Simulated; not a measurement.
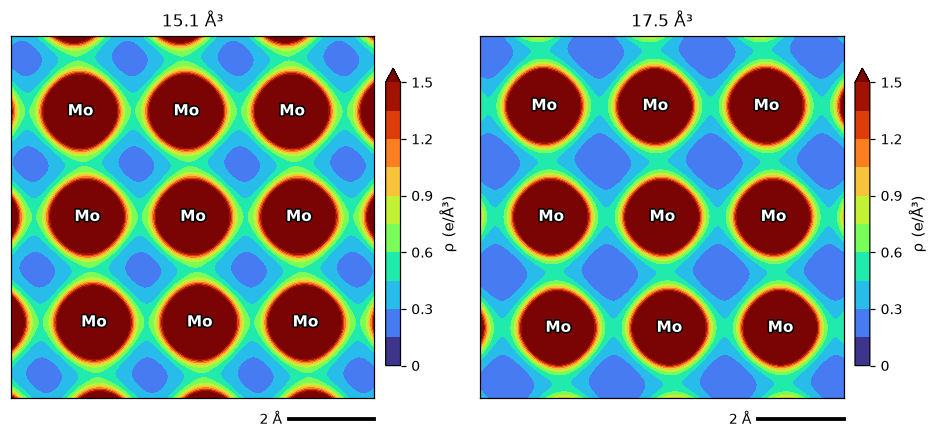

Mo. The valence electron density of cells scaled evenly to different volumes (given per atom above each panel), on the (100) plane of each (indices in the axes of the cell below), at one length scale and on one colour scale.

Computed without spin polarisation; PAW files of the earlier set (soft_1).

Theory: DFT LDA, scalar-relativistic, plane waves, PAW.

Core electrons are frozen (PAW), and the valence fields are smoothed inside the atomic spheres.

The largest cell:

```
CELL_PARAMETERS angstrom
-0.97713 1.70385 1.70385
1.70385 -0.97713 1.70385
1.70385 1.70385 -0.97713
ATOMIC_POSITIONS crystal
Mo 0.00000 0.00000 0.00000
```

| volume (Å³/atom) | Mo–Mo contact in the plane (Å) | ρ at its midpoint (e/Å³) | pressure (GPa) | 
| --- | --- | --- | --- |
| 15.06 | 2.475 | 0.586 | 25.4 | 
| 15.86 | 2.518 | ? | ? | 
| 17.47 | 2.600 | 0.480 | −10.6 | 

**What values belong in the row with question marks?**

Over the known rows ln ρ falls by 1.60 per Å of Mo–Mo distance (the line through the two), which gives 0.547 e/Å³ at 2.518 Å; the calculation gives 0.546 e/Å³. For the pressure, a straight line in volume between the neighbouring rows gives 13.4 GPa; the calculation gives 10.3, lower because pressure rises ever faster on compression.

Time and hardware: 3 timed runs behind this (LDA single point) took 30 to 32 s of wall time each, on one thread of Arm Neoverse N1. Launch command: `dft run input.yaml --threads 1 --pin off --max-ram 2048MiB --backend cpu --events-out ev --progress --plain --runs-dir out`. The hosts were shared, so the times are rough. The program was a development build.
